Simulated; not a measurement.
## Single-point calculation, with input and output: SrCrO$_{3}$ (part 1 of 2)

SrCrO$_{3}$ (Pm-3m, 10 atoms in the cell), computed with DFT PBE+U, scalar-relativistic, plane waves, PAW, Ueff = 3.7 eV on Cr d, spin-polarised.

The structure derives from a Materials Project entry. Figures and captions count atoms from 1; the log counts them from 0 in places.

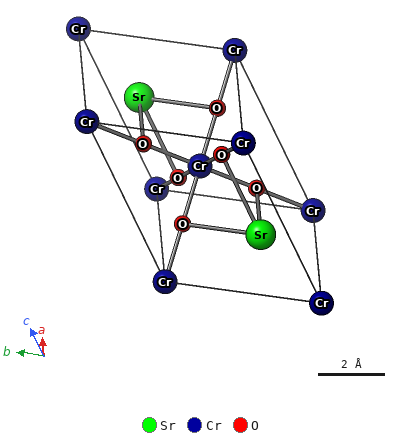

Figure 1. The structure (ball-and-stick view of the cell of the calculation, seen at an oblique angle).

Input:
```yaml
crystal:
  lattice:
    - [0.0, 3.8731616941, 3.8731616941]
    - [3.8731616941, 0.0, 3.8731616941]
    - [3.8731616941, 3.8731616941, 0.0]
  atoms:
    - { symbol: Sr, position: [0.25, 0.25, 0.25] }
    - { symbol: Cr, position: [0.0, 0.0, 0.0], spin: 2.0 }
    - { symbol: O, position: [-0.25, 0.25, 0.25] }
    - { symbol: O, position: [0.25, -0.25, 0.25] }
    - { symbol: O, position: [0.25, 0.25, -0.25] }
    - { symbol: Sr, position: [0.75, 0.75, 0.75] }
    - { symbol: Cr, position: [0.5, 0.5, 0.5], spin: -2.0 }
    - { symbol: O, position: [0.25, 0.75, 0.75] }
    - { symbol: O, position: [0.75, 0.25, 0.75] }
    - { symbol: O, position: [0.75, 0.75, 0.25] }
basis:
  ecutwfc: 420
  ecutrho_ratio: 4
kpoints:
  mp_grid: { grid: [3, 3, 3] }
hamiltonian:
  xc: pbe
  hubbard: { sites: [{ species: Cr, l: d, u_eff: 3.7 }] }
scf:
  occupations: { method: gaussian, width: 0.05 }
output:
  forces: true
  stress: true
  eigenvalues: true
  populations: true
  hubbard: { sites: [{ species: Cr, l: d }] }
magnetization:
  spin_polarized: true
```

Launched with:
```bash
dft run input.yaml --threads 4 --pin off --max-ram 10240MiB --backend cpu --events-out ev --progress --plain --runs-dir out
```

The program's output:
```
Sr: projections on atomic orbitals take those of the free atom [Ar 3d10] 4s2 4p6 5s2, of charge +0.00 (hamiltonian.pseudopotentials.projection_atoms); the dataset's partial waves leave at most 2.8e-6 of an orbital's norm unspanned inside its sphere
Cr: projections on atomic orbitals take those of the free atom [Ne] 3s2 3p6 3d5 4s1, of charge +0.00 (hamiltonian.pseudopotentials.projection_atoms); the dataset's partial waves leave at most 7.0e-7 of an orbital's norm unspanned inside its sphere
O: projections on atomic orbitals take those of the free atom [He] 2s2 2p4, of charge +0.00 (hamiltonian.pseudopotentials.projection_atoms); the dataset's partial waves leave at most 1.9e-8 of an orbital's norm unspanned inside its sphere
Engine: dft, x86_64-unknown-linux-gnu
Pseudopotentials: kind: paw
Pseudopotential: Sr, paw, valence charge 10, recommended cutoff 420 eV (normal), Sr.paw
Pseudopotential: Cr, paw, valence charge 14, recommended cutoff 420 eV (normal), Cr.paw
Pseudopotential: O, paw, valence charge 6, recommended cutoff 420 eV (normal), O.paw
Functional definition: PBE
  parameter kappa = 0.804
  parameter beta = 0.06672455060314922
  exchange = pbe_x(kappa = kappa, mu = beta*pi^2/3)
  correlation = pbe_c(beta = beta)
Crystal: 10 atoms, lattice volume = 116.206 Å³
Basis set: ecut = 420 eV, 2229 PW (Γ), exchange–correlation on 80×80×80 points (8 copies of the dense FFT grid, shifted against one another)
Bands: 54, of which v1, the nominal top of the filled ones, is band 42 counted from 1 (41 counted from 0)
Symmetry: 48 space group operations
Space group: Fm-3m (ITA 225), of the structure as read, at distance tolerance 4.9e-5 Å
Magnetic group: BNS 225.121 (UNI 1623), of the structure as read, at distance tolerance 4.9e-5 Å
k-points: 4 of 27
Non-local potential: Sr, projectors of the file, l = 0: 3, l = 1: 2, l = 2: 2
Non-local potential: Cr, projectors of the file, l = 0: 3, l = 1: 2, l = 2: 3, l = 3: 1
Non-local potential: O, projectors of the file, l = 0: 2, l = 1: 2, l = 2: 1
PAW form: soft (Blöchl's): semilocal exchange-correlation on the pseudo side does not see the compensation charge
PAW one-centre angular grid: Sr, 110 points (default); XC on 64 Gauss nodes
PAW one-centre angular grid: Cr, 590 points (default); XC on 64 Gauss nodes
PAW one-centre angular grid: O, 110 points (default); XC on 64 Gauss nodes
Initial density: superposition of atomic densities (chi_scale 0.1, normalization cell, long waves kept (reshape's long-wave potential 0.00 eV rms))
Starting moments: Σ|m| = 4 μB on 2 of 10 sites
Starting magnetic order: antiferromagnet; a translation exchanges its spin sublattices: spin-degenerate at every k-point
Initial wavefunctions: pseudopotential atomic-orbital guess
Functional: x = pbe(κ = 0.804, μ = 0.2195149727645171), c = pbe(β = 0.06672455060314922)
SCF iter   1: F=—  HF=-17252.353475 eV  |F-HF|=—  |Δ(HF+E_count)|=         —  Δρ=5.29e-2 (↑5.29e-2 ↓5.29e-2)  dr2=1.60e1  dr2_m=2.49e-1  M=0.000 μB ∫|m|=4.295 μB  β_m=1.00  ethr=3.10e-3  ⟨swp⟩=7.8  Hψ=969  notcnv=0  defer=10
preconditioner: auto → Resta (q_TF=auto, 2.585 Å⁻¹)  ε∞=5.4  [insulator: Δε(μ)=0.066 eV  Ē_g=13.094 eV  σ=0.050 eV  W_gap=0.57  n_scr=26 (ndim 8)  ℏωp=27.6 eV  f_vac=0.000  D(μ)=15.19/eV (n_scr^D=228)  ε∞_Penn≈5.4]
spin=Collinear: Resta preconditioning applied to the charge; magnetization (m = ρ↑ − ρ↓) channel mixes plain (no charge-response kernel on spin).
SCF iter   2: F=—  HF=-17250.863772 eV  |F-HF|=—  |Δ(HF+E_count)|=    1.49e0  Δρ=2.59e-2 (↑2.59e-2 ↓2.59e-2)  dr2=2.92e0  dr2_m=1.72e-1  M=0.000 μB ∫|m|=4.832 μB  β_m=1.00  ethr=3.10e-3  ⟨swp⟩=3.0  Hψ=454  notcnv=0  defer=22
SCF iter   3: F=—  HF=-17250.575634 eV  |F-HF|=—  |Δ(HF+E_count)|=   2.88e-1  Δρ=1.35e-2 (↑1.35e-2 ↓1.35e-2)  dr2=8.70e-1  dr2_m=1.76e-2  M=0.000 μB ∫|m|=4.988 μB  β_m=1.00  ethr=3.10e-3  ⟨swp⟩=2.0  Hψ=272  notcnv=0  defer=24
SCF iter   4: F=—  HF=-17250.536444 eV  |F-HF|=—  |Δ(HF+E_count)|=   3.92e-2  Δρ=5.45e-3 (↑5.45e-3 ↓5.45e-3)  dr2=1.11e-1  dr2_m=2.80e-3  M=0.000 μB ∫|m|=5.044 μB  β_m=1.00  ethr=1.04e-3  ⟨swp⟩=2.0  Hψ=352  notcnv=0  defer=24
SCF iter   5: F=—  HF=-17250.674565 eV  |F-HF|=—  |Δ(HF+E_count)|=   1.38e-1  Δρ=3.75e-3 (↑3.75e-3 ↓3.75e-3)  dr2=5.38e-2  dr2_m=2.28e-3  M=0.000 μB ∫|m|=5.101 μB  β_m=0.30  ethr=1.32e-4  ⟨swp⟩=3.0  Hψ=390  notcnv=0  defer=21
Mixer restart at iter 5: flushing history
spin-set hold released at iteration 5 (site moments contracting): the magnetisation degrees of freedom join the quasi-Newton model from the next iteration; the mixer history was flushed
SCF iter   6: F=—  HF=-17250.764729 eV  |F-HF|=—  |Δ(HF+E_count)|=   9.02e-2  Δρ=2.22e-3 (↑2.22e-3 ↓2.22e-3)  dr2=1.02e-2  dr2_m=1.07e-3  M=0.000 μB ∫|m|=5.091 μB  β_m=0.59  ethr=6.41e-5  ⟨swp⟩=2.0  Hψ=266  notcnv=0  defer=21
SCF iter   7: F=—  HF=-17250.892606 eV  |F-HF|=—  |Δ(HF+E_count)|=   1.28e-1  Δρ=5.36e-3 (↑5.36e-3 ↓5.36e-3)  dr2=1.07e-1  dr2_m=6.21e-3  M=0.000 μB ∫|m|=5.156 μB  β_m=0.49  ethr=1.21e-5  ⟨swp⟩=2.8  Hψ=395  notcnv=0  defer=21
SCF iter   8: F=—  HF=-17250.888811 eV  |F-HF|=—  |Δ(HF+E_count)|=   3.80e-3  Δρ=8.57e-4 (↑8.57e-4 ↓8.57e-4)  dr2=5.30e-4  dr2_m=5.02e-4  M=0.000 μB ∫|m|=5.122 μB  β_m=0.74  ethr=1.21e-5  ⟨swp⟩=2.0  Hψ=447  notcnv=0  defer=21
SCF iter   9: F=—  HF=-17250.889769 eV  |F-HF|=—  |Δ(HF+E_count)|=   9.59e-4  Δρ=1.67e-4 (↑1.67e-4 ↓1.67e-4)  dr2=6.66e-5  dr2_m=1.46e-5  M=0.000 μB ∫|m|=5.119 μB  β_m=0.87  ethr=6.31e-7  ⟨swp⟩=2.0  Hψ=355  notcnv=0  defer=21
SCF iter  10: F=—  HF=-17250.889813 eV  |F-HF|=—  |Δ(HF+E_count)|=   4.34e-5  Δρ=3.59e-5 (↑3.59e-5 ↓3.59e-5)  dr2=1.54e-6  dr2_m=7.85e-7  M=0.000 μB ∫|m|=5.119 μB  β_m=0.90  ethr=7.93e-8  ⟨swp⟩=2.0  Hψ=299  notcnv=0  defer=21
SCF iter  11: F=—  HF=-17250.889813 eV  |F-HF|=—  |Δ(HF+E_count)|=   7.14e-7  Δρ=1.57e-5 (↑1.57e-5 ↓1.57e-5)  dr2=5.33e-7  dr2_m=6.63e-8  M=0.000 μB ∫|m|=5.119 μB  β_m=0.89  ethr=1.83e-9  ⟨swp⟩=2.0  Hψ=366  notcnv=0  defer=21
SCF iter  12: F=-17250.889813 eV  HF=-17250.889813 eV  |F-HF|=1.79e-8  |Δ(HF+E_count)|=   3.57e-8  Δρ=4.27e-6 (↑4.27e-6 ↓4.27e-6)  dr2=5.41e-9  dr2_m=1.75e-8  M=0.000 μB ∫|m|=5.118 μB  ethr=1.19e-10  ⟨swp⟩=11.0  Hψ=1065  notcnv=0
SCF 1 converged in 12 iterations: F = -17250.889813 eV  dr2 = 5.41e-9
  greatest PAW one-centre occupation: 1.000 electrons in one spin orbital (limit 2), on the Cr atom at site 6 (counted from 0), in its partial waves of l = 0
Symmetry: 16 space group operations
k-points: 6 of 27
Initial density: read from a saved state, or passed on in memory by an earlier SCF of this step, an earlier step, the calling program or the single point that the run made first
Starting moments: Σ|m| = 4 μB on 2 of 10 sites; this step starts from the density that it was given
Initial wavefunctions: those read from a saved state, or passed on in memory by an earlier step or the calling program
the translation (0.5, 0.5, 0.5) carries every atom to within crystal.symmetry.tolerance of an atom of its element with the starting moment reversed, but both spin channels are solved: the run starts from a saved state that isn't shown to keep it, or this solve from the single point that its walk made first
iter 1 solved again at ethr=6.46e-12 eV; its pass at ethr=1.19e-6 eV (dr2=5.43e-9 eV) is discarded
SCF iter   1: F=—  HF=-17250.889813 eV  |F-HF|=—  |Δ(HF+E_count)|=         —  Δρ=4.27e-6 (↑4.27e-6 ↓4.27e-6)  dr2=5.43e-9  dr2_m=1.75e-8  M=0.000 μB ∫|m|=5.118 μB  ethr=6.46e-12  ⟨swp⟩=1.0  Hψ=2540  notcnv=0
preconditioner: auto → Resta (q_TF=auto, 2.585 Å⁻¹)  ε∞=5.9  [insulator: Δε(μ)=0.076 eV  Ē_g=12.479 eV  σ=0.050 eV  W_gap=0.64  n_scr=26 (ndim 8)  ℏωp=27.6 eV  f_vac=0.000  D(μ)=12.24/eV (n_scr^D=168)  ε∞_Penn≈5.9]
spin=Collinear: Resta preconditioning applied to the charge; magnetization (m = ρ↑ − ρ↓) channel mixes plain (no charge-response kernel on spin).
SCF iter   2: F=—  HF=-17250.899506 eV  |F-HF|=—  |Δ(HF+E_count)|=   9.69e-3  Δρ=1.05e-3 (↑1.05e-3 ↓5.10e-4)  dr2=2.02e-3  dr2_m=1.86e-4  M=-0.019 μB ∫|m|=5.185 μB  ethr=1.19e-6  ⟨swp⟩=1.0  Hψ=2401  notcnv=0
preconditioner: auto → Kerker (q_TF=auto, 2.585 Å⁻¹)  [metal: Δε(μ)=0.014 eV  Ē_g=12.458 eV  σ=0.050 eV  W_gap=0.15  n_scr=26 (ndim 8)  ℏωp=27.6 eV  f_vac=0.000  D(μ)=8.89/eV (n_scr^D=112)]
spin=Collinear: Kerker preconditioning applied to the charge; magnetization (m = ρ↑ − ρ↓) channel mixes plain (no charge-response kernel on spin).
SCF iter   3: F=—  HF=-17250.899553 eV  |F-HF|=—  |Δ(HF+E_count)|=   4.74e-5  Δρ=6.16e-4 (↑4.54e-4 ↓6.16e-4)  dr2=8.61e-4  dr2_m=1.01e-4  M=-0.065 μB ∫|m|=5.188 μB  ethr=1.19e-6  ⟨swp⟩=1.0  Hψ=1797  notcnv=0
SCF iter   4: F=—  HF=-17250.899550 eV  |F-HF|=—  |Δ(HF+E_count)|=   3.20e-6  Δρ=1.84e-4 (↑1.84e-4 ↓1.48e-4)  dr2=9.47e-5  dr2_m=1.37e-5  M=-0.091 μB ∫|m|=5.198 μB  ethr=1.19e-6  ⟨swp⟩=1.0  Hψ=1344  notcnv=0
SCF iter   5: F=—  HF=-17250.899547 eV  |F-HF|=—  |Δ(HF+E_count)|=   2.23e-6  Δρ=5.98e-5 (↑5.98e-5 ↓5.38e-5)  dr2=1.03e-5  dr2_m=1.56e-6  M=-0.091 μB ∫|m|=5.200 μB  ethr=1.56e-7  ⟨swp⟩=1.0  Hψ=1344  notcnv=0
SCF iter   6: F=—  HF=-17250.899547 eV  |F-HF|=—  |Δ(HF+E_count)|=   2.91e-7  Δρ=4.45e-6 (↑4.45e-6 ↓2.71e-6)  dr2=3.68e-8  dr2_m=3.42e-9  M=-0.091 μB ∫|m|=5.200 μB  ethr=1.19e-10  ⟨swp⟩=2.4  Hψ=1707  notcnv=0
SCF iter   7: F=-17250.899547 eV  HF=-17250.899547 eV  |F-HF|=3.82e-10  |Δ(HF+E_count)|=   5.59e-9  Δρ=6.85e-7 (↑2.45e-7 ↓6.85e-7)  dr2=5.23e-10  dr2_m=1.41e-10  M=-0.091 μB ∫|m|=5.200 μB  ethr=6.22e-11  ⟨swp⟩=1.0  Hψ=1424  notcnv=0
SCF iter   8: F=-17250.899547 eV  HF=-17250.899547 eV  |F-HF|=3.64e-10  |Δ(HF+E_count)|=  3.64e-11  Δρ=6.62e-7 (↑2.54e-7 ↓6.62e-7)  dr2=5.05e-10  dr2_m=1.35e-10  M=-0.091 μB ∫|m|=5.200 μB  ethr=1.00e-12  ⟨swp⟩=1.2  Hψ=2061  notcnv=0
SCF 2 converged in 8 iterations: F = -17250.899547 eV  dr2 = 5.05e-10
  greatest PAW one-centre occupation: 1.000 electrons in one spin orbital (limit 2), on the Cr atom at site 1 (counted from 0), in its partial waves of l = 0
the translation (0.5, 0.5, 0.5) carries every atom to within crystal.symmetry.tolerance of an atom of its element with the starting moment reversed, but both spin channels are solved: the run starts from a saved state that isn't shown to keep it, or this solve from the single point that its walk made first
iter 1 solved again at ethr=1.00e-12 eV; its pass at ethr=3.10e-3 eV (dr2=5.25e-10 eV) is discarded
SCF iter   1: F=—  HF=-17250.899547 eV  |F-HF|=—  |Δ(HF+E_count)|=         —  Δρ=6.61e-7 (↑2.53e-7 ↓6.61e-7)  dr2=5.04e-10  dr2_m=1.34e-10  M=-0.091 μB ∫|m|=5.200 μB  β_m=0.30  ethr=1.00e-12  ⟨swp⟩=2.8  Hψ=2514  notcnv=0
preconditioner: auto → Kerker (q_TF=auto, 2.585 Å⁻¹)  [metal: Δε(μ)=0.009 eV  Ē_g=12.447 eV  σ=0.050 eV  W_gap=0.10  n_scr=26 (ndim 8)  ℏωp=27.6 eV  f_vac=0.000  D(μ)=8.21/eV (n_scr^D=88)]
spin=Collinear: Kerker preconditioning applied to the charge; magnetization (m = ρ↑ − ρ↓) channel mixes plain (no charge-response kernel on spin).
SCF iter   2: F=-17250.899547 eV  HF=-17250.899547 eV  |F-HF|=1.82e-10  |Δ(HF+E_count)|=  4.73e-11  Δρ=4.18e-7 (↑2.88e-7 ↓4.18e-7)  dr2=2.75e-10  dr2_m=9.60e-11  M=-0.091 μB ∫|m|=5.200 μB  ethr=1.00e-12  ⟨swp⟩=6.0  Hψ=1571  notcnv=0
SCF 3 converged in 2 iterations: F = -17250.899547 eV  dr2 = 2.75e-10
Symmetry: 8 space group operations
k-points: 8 of 27
the translation (0.5, 0.5, 0.5) carries every atom to within crystal.symmetry.tolerance of an atom of its element with the starting moment reversed, but both spin channels are solved: the run starts from a saved state that isn't shown to keep it, or this solve from the single point that its walk made first
iter 1 solved again at ethr=1.00e-12 eV; its pass at ethr=1.19e-6 eV (dr2=2.67e-10 eV) is discarded
SCF iter   1: F=—  HF=-17250.899547 eV  |F-HF|=—  |Δ(HF+E_count)|=         —  Δρ=4.05e-7 (↑2.99e-7 ↓4.05e-7)  dr2=2.66e-10  dr2_m=9.84e-11  M=-0.091 μB ∫|m|=5.200 μB  ethr=1.00e-12  ⟨swp⟩=1.0  Hψ=3386  notcnv=0
spin=Collinear: Kerker preconditioning applied to the charge; magnetization (m = ρ↑ − ρ↓) channel mixes plain (no charge-response kernel on spin).
SCF iter   2: F=—  HF=-17250.899539 eV  |F-HF|=—  |Δ(HF+E_count)|=   8.47e-6  Δρ=1.80e-4 (↑1.80e-4 ↓1.35e-4)  dr2=8.14e-5  dr2_m=1.04e-5  M=-0.104 μB ∫|m|=5.206 μB  ethr=1.19e-6  ⟨swp⟩=1.0  Hψ=2378  notcnv=0
SCF iter   3: F=—  HF=-17250.901792 eV  |F-HF|=—  |Δ(HF+E_count)|=   2.25e-3  Δρ=4.10e-4 (↑1.98e-4 ↓4.10e-4)  dr2=3.11e-4  dr2_m=2.23e-5  M=-0.042 μB ∫|m|=5.205 μB  ethr=1.35e-7  ⟨swp⟩=1.1  Hψ=3040  notcnv=0
SCF iter   4: F=—  HF=-17250.901832 eV  |F-HF|=—  |Δ(HF+E_count)|=   4.01e-5  Δρ=1.18e-4 (↑8.62e-5 ↓1.18e-4)  dr2=4.36e-5  dr2_m=3.13e-6  M=-0.016 μB ∫|m|=5.207 μB  ethr=4.15e-7  ⟨swp⟩=1.0  Hψ=2134  notcnv=0
SCF iter   5: F=—  HF=-17250.901838 eV  |F-HF|=—  |Δ(HF+E_count)|=   5.39e-6  Δρ=3.91e-5 (↑3.91e-5 ↓3.62e-5)  dr2=3.85e-6  dr2_m=6.95e-7  M=-0.001 μB ∫|m|=5.206 μB  ethr=6.10e-8  ⟨swp⟩=1.0  Hψ=1925  notcnv=0
SCF iter   6: F=—  HF=-17250.901838 eV  |F-HF|=—  |Δ(HF+E_count)|=   4.00e-8  Δρ=1.60e-5 (↑1.13e-5 ↓1.60e-5)  dr2=5.78e-7  dr2_m=1.01e-7  M=-0.001 μB ∫|m|=5.206 μB  ethr=6.38e-9  ⟨swp⟩=1.0  Hψ=1792  notcnv=0
SCF iter   7: F=-17250.901838 eV  HF=-17250.901838 eV  |F-HF|=1.02e-8  |Δ(HF+E_count)|=   9.60e-9  Δρ=1.99e-6 (↑1.22e-6 ↓1.99e-6)  dr2=9.74e-9  dr2_m=5.33e-10  M=-0.000 μB ∫|m|=5.207 μB  ethr=1.19e-10  ⟨swp⟩=1.8  Hψ=1889  notcnv=0
SCF iter   8: F=-17250.901838 eV  HF=-17250.901838 eV  |F-HF|=1.05e-8  |Δ(HF+E_count)|=  2.22e-10  Δρ=2.00e-6 (↑1.24e-6 ↓2.00e-6)  dr2=1.00e-8  dr2_m=5.55e-10  M=-0.000 μB ∫|m|=5.207 μB  ethr=1.16e-11  ⟨swp⟩=1.1  Hψ=2561  notcnv=0
SCF 4 converged in 8 iterations: F = -17250.901838 eV  dr2 = 1.00e-8
the translation (0.5, 0.5, 0.5) carries every atom to within crystal.symmetry.tolerance of an atom of its element with the starting moment reversed, but both spin channels are solved: the run starts from a saved state that isn't shown to keep it, or this solve from the single point that its walk made first
iter 1 solved again at ethr=1.19e-11 eV; its pass at ethr=3.10e-3 eV (dr2=1.00e-8 eV) is discarded
```

Run time: the PBE+U single point behind this (10 atoms in its input) took 32 s on 4 threads of Intel Xeon 6975P-C (Granite Rapids), with a peak memory of 0.83 GiB. The host was shared, so the time is rough. The program was a development build.
